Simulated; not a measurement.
Here is a crystal structure:

```yaml
crystal:
  lattice:
    - [3.23855, 0.00000, 0.00000]
    - [0.00000, 3.23855, 0.00000]
    - [0.00000, 0.00000, 4.56875]
  atoms:
    - { symbol: Al, position: [0.50000, 0.50000, 0.50000] }
    - { symbol: Ga, position: [0.00000, 0.00000, 0.00000] }
    - { symbol: N, position: [0.50000, 0.00000, 0.73908] }
    - { symbol: N, position: [0.00000, 0.50000, 0.26092] }
```

Question: Say what kind of structure these coordinates give.

Answer: Chemical formula AlGaN2. Its lattice is primitive tetragonal, its space group P-4m2 (No. 115). The cell holds 4 atoms (1 Al, 1 Ga, 2 N), Z = 1. Al is linked to four N in a tetrahedral arrangement at 1.95 Å. The Ga atoms are each bonded to four N in a tetrahedral arrangement at 2.01 Å. N bonds to two Al and two Ga in a tetrahedral arrangement (1.95 Å to Al, 2.01 Å to Ga). The bonds build a three-dimensional framework.

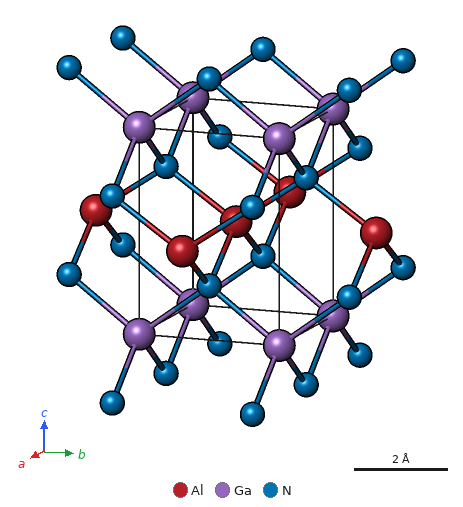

Crystal structure, ball-and-stick style, seen slightly off an axis. The wireframe shows the conventional unit cell. Neighbours across the faces are drawn wherever a bond reaches them.

The structure was taken from a structure listed in the Materials Project. It was relaxed at fixed volume with DFT r2SCAN, scalar-relativistic, plane waves, PAW.

At this level of theory the cell isn't at rest (stretched, at -16 GPa), so its distances can differ from those at equilibrium, the more so the softer the solid.

The r2SCAN fixed-volume relaxation behind this (4 atoms in its input) took 20 s (wall time) on one thread of Intel Xeon 6975P-C (Granite Rapids), with a peak memory of 0.53 GiB. The command was `dft run input.yaml --threads 1 --pin off --max-ram 2560MiB --backend cpu --events-out ev --progress --plain --runs-dir out`. The host was shared with other jobs. The program was a development build.
